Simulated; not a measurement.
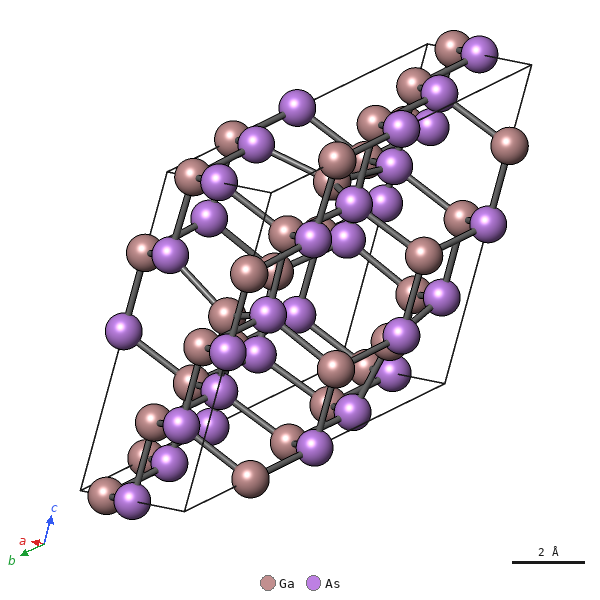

Crystal structure, ball-and-stick style, seen from a general direction. The wireframe shows the supercell. The host is GaAs, in a cell of 32 sites, and the cell carries a charge of +3.

Where does the cell differ from the host, and how?

Answer. An arsenic vacancy. Around the empty site lie four Ga at about 3.0 Å.

The calculation used an electronic-structure code, DFT PBEsol, scalar-relativistic, plane waves, PAW, with 420 eV cutoff, the zone sampled with 2×2×2 points, Gaussian smearing of 0.02 eV, collinear spins.

Does the defect leave unpaired spin?

Answer. No net moment in this solution.

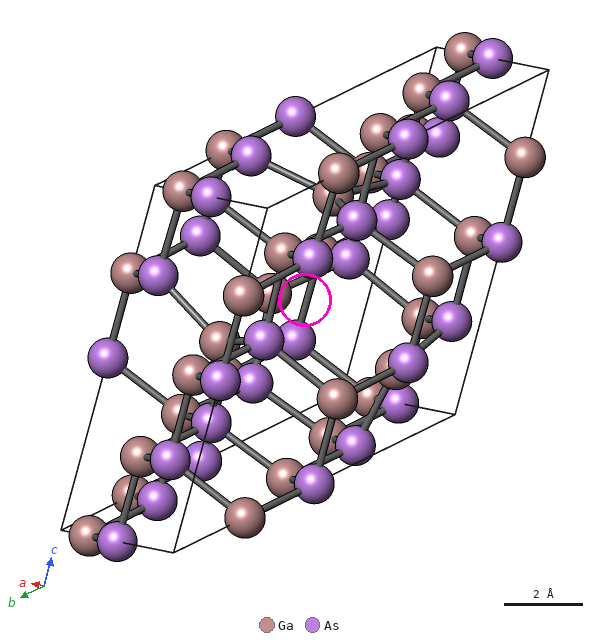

The same cell with a ring at the defect's site.

The atoms were relaxed in the host's cell with DFT PBEsol, scalar-relativistic, plane waves, PAW.

Cost: a run of the PBEsol relaxation behind this (31 atoms in its input) took 8.9 min of wall time on 8 threads of Arm Neoverse V2, with a peak memory of 6.4 GiB. The machine was shared, and the program was a development build.
